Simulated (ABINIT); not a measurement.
Geometry relaxation of TiAu (part 4 of 4)

TiAu (2 atoms in the cell); Kohn-Sham DFT of a periodic cell, LDA, JTH PAW LDA v2.0, no spin polarisation (ABINIT 10.8.3); cutoff 544.23 eV, 10×10×6 k-mesh, fermi-dirac of 0.05 eV. The structure derives from a Materials Project entry.

Geometry of the input (Å; fractional positions):
```
2.9865  0.0000  0.0000
-1.4932  2.5864  0.0000
0.0000  0.0000  4.5540
Au 0.3333  0.6667  0.5000
Ti 0.0000  0.0000  0.0000
```

The program's output, continued:
```
---SELF-CONSISTENT-FIELD CONVERGENCE--------------------------------------------

--- !BeginCycle
iteration_state: {dtset: 1, itime: 9, icycle: 1, }
solver: {iscf: 17, nstep: 100, nline: 4, wfoptalg: 10, }
tolerances: {tolvrs: 1.00E-09, }
...

     iter   Etot(hartree)      deltaE(h)  residm     nres2
 ETOT  1  -93.068961845295    -9.307E+01 2.544E-01 5.647E-02
 ETOT  2  -93.068990730127    -2.888E-05 1.464E-03 6.067E-02
 ETOT  3  -93.068844670866     1.461E-04 1.138E-03 1.699E-03
 ETOT  4  -93.068852050390    -7.380E-06 5.766E-04 3.768E-04
 ETOT  5  -93.068853413411    -1.363E-06 2.040E-04 1.688E-04
 ETOT  6  -93.068853725487    -3.121E-07 6.307E-05 6.655E-05
 ETOT  7  -93.068853563698     1.618E-07 5.630E-05 1.153E-05
 ETOT  8  -93.068853586756    -2.306E-08 3.930E-05 3.580E-06
 ETOT  9  -93.068853598774    -1.202E-08 3.827E-05 1.410E-07
 ETOT 10  -93.068853601345    -2.571E-09 3.442E-05 2.498E-07
 ETOT 11  -93.068853601225     1.203E-10 3.235E-05 1.991E-08
 ETOT 12  -93.068853601280    -5.512E-11 3.031E-05 2.442E-09
 ETOT 13  -93.068853601300    -1.948E-11 2.798E-05 2.002E-09
 ETOT 14  -93.068853601300    -2.700E-13 2.642E-05 2.844E-10

 At SCF step   14       nres2   =  2.84E-10 < tolvrs=  1.00E-09 =>converged.

 Cartesian components of stress tensor (hartree/bohr^3)
  sigma(1 1)= -2.19602383E-06  sigma(3 2)=  0.00000000E+00
  sigma(2 2)= -2.19602384E-06  sigma(3 1)=  0.00000000E+00
  sigma(3 3)= -4.77092483E-07  sigma(2 1)= -2.96595834E-13

--- !ResultsGS
iteration_state: {dtset: 1, itime: 9, icycle: 1, }
comment   : Summary of ground state results
lattice_vectors:
- [  5.3800712,   0.0000000,   0.0000000, ]
- [ -2.6900356,   4.6592784,   0.0000000, ]
- [  0.0000000,   0.0000000,   8.6227791, ]
lattice_lengths: [   5.38007,    5.38007,    8.62278, ]
lattice_angles: [ 90.000,  90.000, 120.000, ] # degrees, (23, 13, 12)
lattice_volume:   2.1614935E+02
convergence: {deltae: -2.700E-13, res2:  2.844E-10, residm:  2.642E-05, diffor: null, }
etotal    :  -9.30688536E+01
entropy   :   0.00000000E+00
fermie    :   3.19275624E-01
cartesian_stress_tensor: # hartree/bohr^3
- [ -2.19602383E-06,  -2.96595834E-13,   0.00000000E+00, ]
- [ -2.96595834E-13,  -2.19602384E-06,   0.00000000E+00, ]
- [  0.00000000E+00,   0.00000000E+00,  -4.77092483E-07, ]
pressure_GPa:   4.7752E-02
xred      :
- [  3.3333E-01,   6.6667E-01,   5.0000E-01, Au]
- [  2.0198E-10,   4.8275E-10,   3.4014E-10, Ti]
cartesian_forces: # hartree/bohr
- [ -2.50242525E-29,  -5.77910358E-29,  -0.00000000E+00, ]
- [  2.50242525E-29,   5.77910358E-29,  -0.00000000E+00, ]
force_length_stats: {min:   6.29763212E-29, max:   6.29763212E-29, mean:   6.29763212E-29, }
...

 Integrated electronic density in atomic spheres:
 ------------------------------------------------
 Atom  Sphere_radius  Integrated_density
    1        2.50870          9.62644479
    2        2.30803         10.23003324

---OUTPUT-----------------------------------------------------------------------

 Cartesian coordinates (xcart) [bohr]
 -1.80148392755627E-10  3.10618557441561E+00  4.31138953056189E+00
 -2.11924841203081E-10  2.24927208984498E-09  2.93291209539747E-09
 Reduced coordinates (xred)
  3.33333333535318E-01  6.66666667149418E-01  5.00000000340135E-01
  2.01984873271499E-10  4.82751172370399E-10  3.40135364318428E-10
 Cartesian forces (fcart) [Ha/bohr]; max,rms= 5.77910E-29 3.63594E-29 (free atoms)
 -2.50242525487058E-29 -5.77910357807874E-29 -0.00000000000000E+00
  2.50242525487058E-29  5.77910357807874E-29 -0.00000000000000E+00
 Gradient of E wrt nuclear positions in reduced coordinates (gred)
  1.34632261157719E-28  2.01948391736579E-28  0.00000000000000E+00
 -1.34632261157719E-28 -2.01948391736579E-28 -0.00000000000000E+00
 Scale of Primitive Cell (acell) [bohr]
  5.38007122872816E+00  5.38007122870534E+00  8.62277905525795E+00
 Real space primitive translations (rprimd) [bohr]
  5.38007122872816E+00  0.00000000000000E+00  0.00000000000000E+00
 -2.69003561431642E+00  4.65927835824951E+00  0.00000000000000E+00
  0.00000000000000E+00  0.00000000000000E+00  8.62277905525795E+00
 Unitary Cell Volume (ucvol) [Bohr^3]=  2.16149353460145E+02
 Angles (23,13,12)= [degrees]
  9.00000000000000E+01  9.00000000000000E+01  1.19999999999554E+02
 Lengths [Bohr]
  5.38007122872816E+00  5.38007122870534E+00  8.62277905525795E+00
 Stress tensor in cartesian coordinates (strten) [Ha/bohr^3]
 -2.19602382708906E-06 -2.96595834483768E-13  0.00000000000000E+00
 -2.96595834483768E-13 -2.19602384158440E-06  0.00000000000000E+00
  0.00000000000000E+00  0.00000000000000E+00 -4.77092483245484E-07
 Total energy (etotal) [Ha]= -9.30688536012999E+01

 Difference of energy with previous step (new-old):
           Absolute (Ha)=-3.72226E-06
           Relative     =-3.99947E-08

--- Iteration: (10/60) Internal Cycle: (1/1)
--------------------------------------------------------------------------------

---SELF-CONSISTENT-FIELD CONVERGENCE--------------------------------------------

--- !BeginCycle
iteration_state: {dtset: 1, itime: 10, icycle: 1, }
solver: {iscf: 17, nstep: 100, nline: 4, wfoptalg: 10, }
tolerances: {tolvrs: 1.00E-09, }
...

     iter   Etot(hartree)      deltaE(h)  residm     nres2
 ETOT  1  -93.068858338621    -9.307E+01 2.521E-05 2.329E-03
 ETOT  2  -93.068856355069     1.984E-06 1.213E-05 1.116E-03
 ETOT  3  -93.068854134759     2.220E-06 1.003E-05 2.706E-04
 ETOT  4  -93.068853663354     4.714E-07 8.626E-06 7.114E-06
 ETOT  5  -93.068853726591    -6.324E-08 8.326E-06 1.220E-06
 ETOT  6  -93.068853735772    -9.182E-09 6.890E-06 7.860E-07
 ETOT  7  -93.068853736441    -6.685E-10 1.824E-05 3.417E-07
 ETOT  8  -93.068853736381     5.940E-11 5.660E-06 9.441E-08
 ETOT  9  -93.068853736548    -1.671E-10 1.365E-05 3.187E-09
 ETOT 10  -93.068853736623    -7.499E-11 4.703E-06 1.998E-09
 ETOT 11  -93.068853736634    -1.056E-11 1.089E-05 4.325E-10

 At SCF step   11       nres2   =  4.33E-10 < tolvrs=  1.00E-09 =>converged.

 Cartesian components of stress tensor (hartree/bohr^3)
  sigma(1 1)=  2.52944553E-07  sigma(3 2)=  0.00000000E+00
  sigma(2 2)=  2.52944538E-07  sigma(3 1)=  0.00000000E+00
  sigma(3 3)= -3.30659354E-07  sigma(2 1)= -2.96372032E-13

--- !ResultsGS
iteration_state: {dtset: 1, itime: 10, icycle: 1, }
comment   : Summary of ground state results
lattice_vectors:
- [  5.3822352,   0.0000000,   0.0000000, ]
- [ -2.6911176,   4.6611524,   0.0000000, ]
- [  0.0000000,   0.0000000,   8.6194283, ]
lattice_lengths: [   5.38224,    5.38224,    8.61943, ]
lattice_angles: [ 90.000,  90.000, 120.000, ] # degrees, (23, 13, 12)
lattice_volume:   2.1623920E+02
convergence: {deltae: -1.056E-11, res2:  4.325E-10, residm:  1.089E-05, diffor: null, }
etotal    :  -9.30688537E+01
entropy   :   0.00000000E+00
fermie    :   3.19099117E-01
cartesian_stress_tensor: # hartree/bohr^3
- [  2.52944553E-07,  -2.96372032E-13,   0.00000000E+00, ]
- [ -2.96372032E-13,   2.52944538E-07,   0.00000000E+00, ]
- [  0.00000000E+00,   0.00000000E+00,  -3.30659354E-07, ]
pressure_GPa:  -1.7185E-03
xred      :
- [  3.3333E-01,   6.6667E-01,   5.0000E-01, Au]
- [  2.0198E-10,   4.8275E-10,   3.4014E-10, Ti]
cartesian_forces: # hartree/bohr
- [  0.00000000E+00,   4.33258506E-29,  -0.00000000E+00, ]
- [  0.00000000E+00,  -4.33258506E-29,  -0.00000000E+00, ]
force_length_stats: {min:   4.33258506E-29, max:   4.33258506E-29, mean:   4.33258506E-29, }
...

 Integrated electronic density in atomic spheres:
 ------------------------------------------------
 Atom  Sphere_radius  Integrated_density
    1        2.50870          9.62895221
    2        2.30803         10.23008743

---OUTPUT-----------------------------------------------------------------------

 Cartesian coordinates (xcart) [bohr]
 -1.80220384703499E-10  3.10743492349912E+00  4.30971416695755E+00
 -2.12010080188256E-10  2.25017677694647E-09  2.93177239457840E-09
 Reduced coordinates (xred)
  3.33333333535318E-01  6.66666667149418E-01  5.00000000340135E-01
  2.01984873271499E-10  4.82751172370399E-10  3.40135364318428E-10
 Cartesian forces (fcart) [Ha/bohr]; max,rms= 4.33259E-29 2.50142E-29 (free atoms)
  0.00000000000000E+00  4.33258506033676E-29 -0.00000000000000E+00
  0.00000000000000E+00 -4.33258506033676E-29 -0.00000000000000E+00
 Gradient of E wrt nuclear positions in reduced coordinates (gred)
  0.00000000000000E+00 -2.01948391736579E-28 -0.00000000000000E+00
  0.00000000000000E+00  2.01948391736579E-28 -0.00000000000000E+00
 Scale of Primitive Cell (acell) [bohr]
  5.38223516481563E+00  5.38223516479279E+00  8.61942832805156E+00
 Real space primitive translations (rprimd) [bohr]
  5.38223516481563E+00  0.00000000000000E+00  0.00000000000000E+00
 -2.69111758236013E+00  4.66115238187342E+00  0.00000000000000E+00
  0.00000000000000E+00  0.00000000000000E+00  8.61942832805156E+00
 Unitary Cell Volume (ucvol) [Bohr^3]=  2.16239203613124E+02
 Angles (23,13,12)= [degrees]
  9.00000000000000E+01  9.00000000000000E+01  1.19999999999554E+02
 Lengths [Bohr]
  5.38223516481563E+00  5.38223516479279E+00  8.61942832805156E+00
 Stress tensor in cartesian coordinates (strten) [Ha/bohr^3]
  2.52944552754653E-07 -2.96372031912685E-13  0.00000000000000E+00
 -2.96372031912685E-13  2.52944538293998E-07  0.00000000000000E+00
  0.00000000000000E+00  0.00000000000000E+00 -3.30659354234181E-07
 Total energy (etotal) [Ha]= -9.30688537366340E+01

 Difference of energy with previous step (new-old):
           Absolute (Ha)=-1.35334E-07
           Relative     =-1.45413E-09

 At Broyd/MD step  10, gradients are converged :
  max grad (force/stress) = 3.3066E-05 < tolmxf= 1.0000E-04 ha/bohr (free atoms)

================================================================================

 ----iterations are completed or convergence reached----

 Mean square residual over all n,k,spin=   12.189E-09; max=  10.890E-06
 reduced coordinates (array xred) for    2 atoms
       0.333333333535      0.666666667149      0.500000000340
       0.000000000202      0.000000000483      0.000000000340
 rms dE/dt=  3.3433E-28; max dE/dt=  6.7316E-28; dE/dt below (all hartree)
    1      -0.000000000000      0.000000000000      0.000000000000
    2      -0.000000000000      0.000000000000      0.000000000000

 cartesian coordinates (angstrom) at end:
    1     -0.00000000009537     1.64438374476427     2.28060252111256
    2     -0.00000000011219     0.00000000119074     0.00000000155143

 cartesian forces (hartree/bohr) at end:
    1      0.00000000000000     0.00000000000000    -0.00000000000000
    2      0.00000000000000    -0.00000000000000    -0.00000000000000
 frms,max,avg= 2.5014192E-29 4.3325851E-29   0.000E+00  0.000E+00  0.000E+00 h/b

 cartesian forces (eV/Angstrom) at end:
    1      0.00000000000000     0.00000000000000    -0.00000000000000
    2      0.00000000000000    -0.00000000000000    -0.00000000000000
 frms,max,avg= 1.2862814E-27 2.2279048E-27   0.000E+00  0.000E+00  0.000E+00 e/A
 length scales=  5.382235164816  5.382235164793  8.619428328052 bohr
              =  2.848156191009  2.848156190997  4.561205039122 angstroms
 Fermi (or HOMO) energy (eV) =   8.68313   Average Vxc (eV)= -11.91786
 Eigenvalues (   eV  ) for nkpt=  56  k points:
 kpt#   1, nband= 16, wtk=  0.00167, kpt=  0.0000  0.0000  0.0000 (reduced coord)
 -47.46971  -24.13364  -23.66174  -23.66174   -0.69898    2.09535    3.59629    3.59629
   4.93076    4.93076    7.45863    8.41385    9.64435    9.64435   11.32551   11.32551
 prteigrs : prtvol=0 or 1, do not print more k-points.

--- !EnergyTerms
iteration_state     : {dtset: 1, itime: 10, icycle: 1, }
comment             : Components of total free energy in Hartree
kinetic             :  1.68276401702592E+01
hartree             :  1.43434995629559E+01
xc                  : -6.31133241100521E+00
Ewald energy        : -8.02320947716375E+01
psp_core            :  6.26450462116096E+00
local_psp           : -4.62053154069809E+01
PAW spherical_terms :  2.24516406890376E+00
internal            : -9.30679341663438E+01
'-kT*entropy'       : -8.98937975146950E-04
total_energy        : -9.30688331043189E+01
total_energy_eV     : -2.53253196506437E+03
...

--- !EnergyTermsDC
iteration_state     : {dtset: 1, itime: 10, icycle: 1, }
comment             : '"Double-counting" decomposition of free energy'
band_energy         : -6.27734081530955E+00
Ewald energy        : -8.02320947716375E+01
psp_core            :  6.26450462116096E+00
xc_dc               : -1.33429294069149E+01
PAW spherical_terms :  5.19905574042226E-01
internal            : -9.30679547986588E+01
'-kT*entropy'       : -8.98937975146950E-04
total_energy_dc     : -9.30688537366340E+01
total_energy_dc_eV  : -2.53253252649826E+03
...

--- !EnergyTermsWithPAWCore
iteration_state     : {dtset: 1, itime: 10, icycle: 1, }
comment             : 'Components of total free energy, including PAW core contributions'
Total energy        : -1.98535439265951E+04
Total energy DC     : -1.98535439472274E+04
Total energy (eV)   : -5.40242452138129E+05
Total energy DC (eV): -5.40242452699563E+05
...

 Cartesian components of stress tensor (hartree/bohr^3)
  sigma(1 1)=  2.52944553E-07  sigma(3 2)=  0.00000000E+00
  sigma(2 2)=  2.52944538E-07  sigma(3 1)=  0.00000000E+00
  sigma(3 3)= -3.30659354E-07  sigma(2 1)= -2.96372032E-13

-Cartesian components of stress tensor (GPa)         [Pressure= -1.7185E-03 GPa]
- sigma(1 1)=  7.44188567E-03  sigma(3 2)=  0.00000000E+00
- sigma(2 2)=  7.44188525E-03  sigma(3 1)=  0.00000000E+00
- sigma(3 3)= -9.72833407E-03  sigma(2 1)= -8.71956622E-09

== END DATASET(S) ==============================================================
================================================================================

 -outvars: echo values of variables after computation  --------
            acell      5.3822351648E+00  5.3822351648E+00  8.6194283281E+00 Bohr
           etotal     -9.3068853737E+01
            fcart      0.0000000000E+00  4.3325850603E-29 -0.0000000000E+00
                       0.0000000000E+00 -4.3325850603E-29 -0.0000000000E+00
            rprim      1.0000000000E+00  0.0000000000E+00  0.0000000000E+00
                      -4.9999999999E-01  8.6602540379E-01  0.0000000000E+00
                       0.0000000000E+00  0.0000000000E+00  1.0000000000E+00
           strten      2.5294455275E-07  2.5294453829E-07 -3.3065935423E-07
                       0.0000000000E+00  0.0000000000E+00 -2.9637203191E-13
           xangst     -9.5368520461E-11  1.6443837448E+00  2.2806025211E+00
                      -1.1219090284E-10  1.1907422701E-09  1.5514271377E-09
             xred      3.3333333354E-01  6.6666666715E-01  5.0000000034E-01
                       2.0198487327E-10  4.8275117237E-10  3.4013536432E-10
 Calculation completed.
```

Trajectory as extended XYZ (Å, eV, eV/Å), 10 frames, from step=0 to step=9:
```
2
Lattice="2.9865 0.0000 0.0000 -1.4932 2.5864 0.0000 0.0000 0.0000 4.5540" Properties=species:S:1:pos:R:3:forces:R:3 step=0 energy=-2532.41645
Au    0.0000    1.7242    2.2770    0.0000   0.0000   0.0000
Ti    0.0000    0.0000    0.0000    0.0000   0.0000   0.0000
2
Lattice="2.9538 0.0000 0.0000 -1.4769 2.5581 0.0000 0.0000 0.0000 4.4980" Properties=species:S:1:pos:R:3:forces:R:3 step=1 energy=-2532.48487
Au    0.0000    1.7054    2.2490    0.0000   0.0000   0.0000
Ti    0.0000    0.0000    0.0000    0.0000   0.0000   0.0000
2
Lattice="2.8989 0.0000 0.0000 -1.4494 2.5105 0.0000 0.0000 0.0000 4.4159" Properties=species:S:1:pos:R:3:forces:R:3 step=2 energy=-2532.52199
Au    0.0000    1.6737    2.2080    0.0000   0.0000   0.0000
Ti    0.0000    0.0000    0.0000    0.0000   0.0000   0.0000
2
Lattice="2.9033 0.0000 0.0000 -1.4517 2.5143 0.0000 0.0000 0.0000 4.4332" Properties=species:S:1:pos:R:3:forces:R:3 step=3 energy=-2532.52358
Au    0.0000    1.6762    2.2166    0.0000   0.0000   0.0000
Ti    0.0000    0.0000    0.0000    0.0000   0.0000   0.0000
2
Lattice="2.9008 0.0000 0.0000 -1.4504 2.5122 0.0000 0.0000 0.0000 4.4480" Properties=species:S:1:pos:R:3:forces:R:3 step=4 energy=-2532.52478
Au    0.0000    1.6748    2.2240    0.0000   0.0000   0.0000
Ti    0.0000    0.0000    0.0000    0.0000   0.0000   0.0000
2
Lattice="2.8778 0.0000 0.0000 -1.4389 2.4922 0.0000 0.0000 0.0000 4.5206" Properties=species:S:1:pos:R:3:forces:R:3 step=5 energy=-2532.52951
Au    0.0000    1.6615    2.2603    0.0000   0.0000   0.0000
Ti    0.0000    0.0000    0.0000    0.0000   0.0000   0.0000
2
Lattice="2.8511 0.0000 0.0000 -1.4256 2.4691 0.0000 0.0000 0.0000 4.5775" Properties=species:S:1:pos:R:3:forces:R:3 step=6 energy=-2532.53190
Au    0.0000    1.6461    2.2887    0.0000   0.0000   0.0000
Ti    0.0000    0.0000    0.0000    0.0000   0.0000   0.0000
2
Lattice="2.8505 0.0000 0.0000 -1.4252 2.4686 0.0000 0.0000 0.0000 4.5652" Properties=species:S:1:pos:R:3:forces:R:3 step=7 energy=-2532.53242
Au    0.0000    1.6457    2.2826    0.0000   0.0000   0.0000
Ti    0.0000    0.0000    0.0000    0.0000   0.0000   0.0000
2
Lattice="2.8470 0.0000 0.0000 -1.4235 2.4656 0.0000 0.0000 0.0000 4.5630" Properties=species:S:1:pos:R:3:forces:R:3 step=8 energy=-2532.53252
Au    0.0000    1.6437    2.2815    0.0000   0.0000   0.0000
Ti    0.0000    0.0000    0.0000    0.0000   0.0000   0.0000
2
Lattice="2.8482 0.0000 0.0000 -1.4241 2.4666 0.0000 0.0000 0.0000 4.5612" Properties=species:S:1:pos:R:3:forces:R:3 step=9 energy=-2532.53253
Au    0.0000    1.6444    2.2806    0.0000   0.0000   0.0000
Ti    0.0000    0.0000    0.0000    0.0000   0.0000   0.0000
```

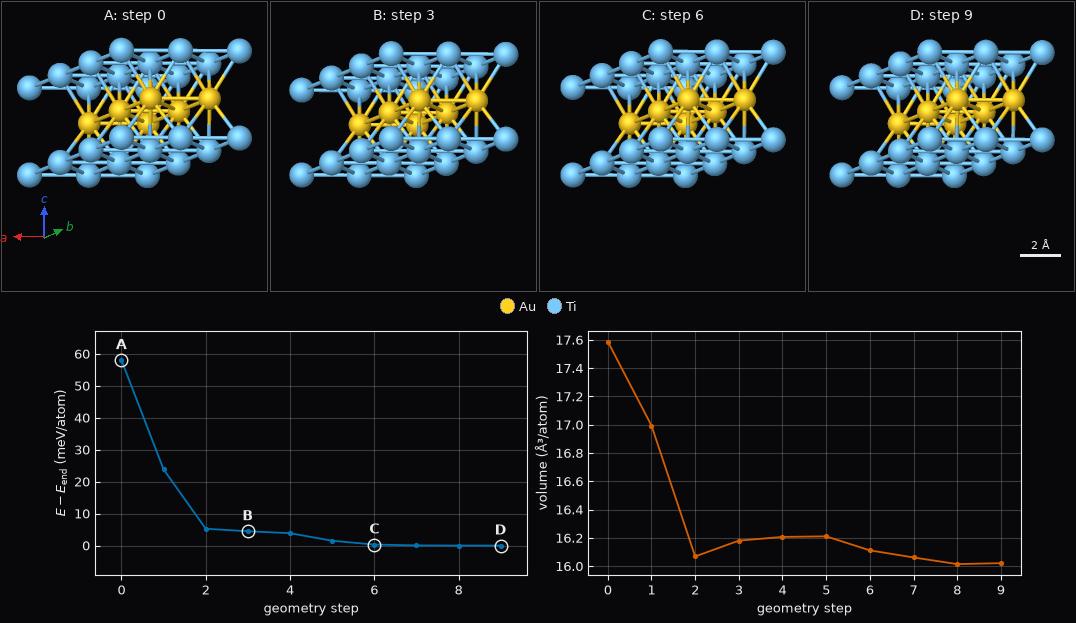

Frames of the relaxation (ball-and-stick view of the cell of the calculation, repeated 2 × 3 × 1, seen at an oblique angle) above the curves, on which the letters mark them (steps are counted from 0).

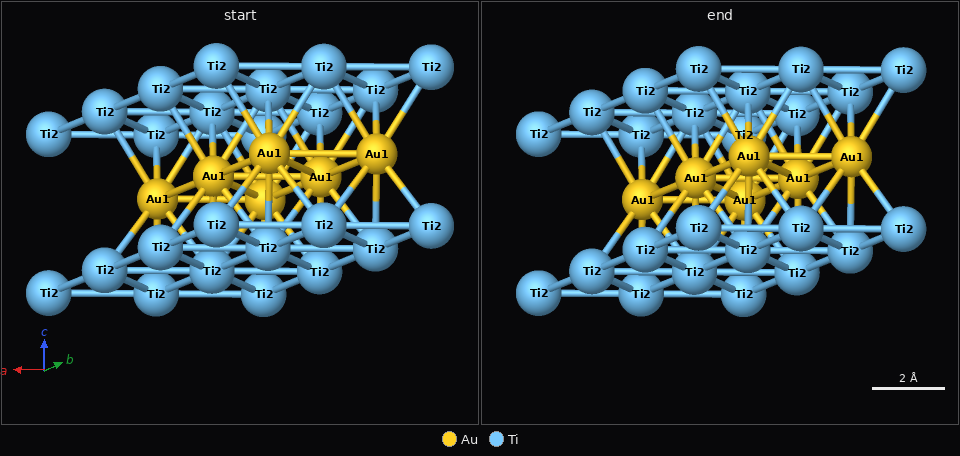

Before (left) and after (right) the relaxation, at one scale (ball-and-stick view of the cell of the calculation, repeated 2 × 3 × 1, seen at an oblique angle). After 9 geometry steps the energy has fallen by 58.0 meV per atom. All forces vanish by symmetry, so only the cell relaxes. No atom moves by more than 0.005 Å relative to the cell. The volume changes by −8.9 %, with a = b 2.986 → 2.848 Å (−4.6 %), c 4.554 → 4.561 Å (+0.2 %). Distances before and after: Ti2–Ti2 2.986 → 2.848 Å, Au1–Au1 2.986 → 2.848 Å, Au1–Ti2 2.856 → 2.812 Å. The space group stays P-6m2 (No. 187). (Atoms are counted from 1 in the order of the input.)

Cost: the LDA cell relaxation behind this (2 atoms in its input) took 6.7 min on one thread of Intel Xeon Platinum 8488C (Sapphire Rapids). Launch command: `abinit run.abi > log 2>&1`. The host was shared, so the time is rough.
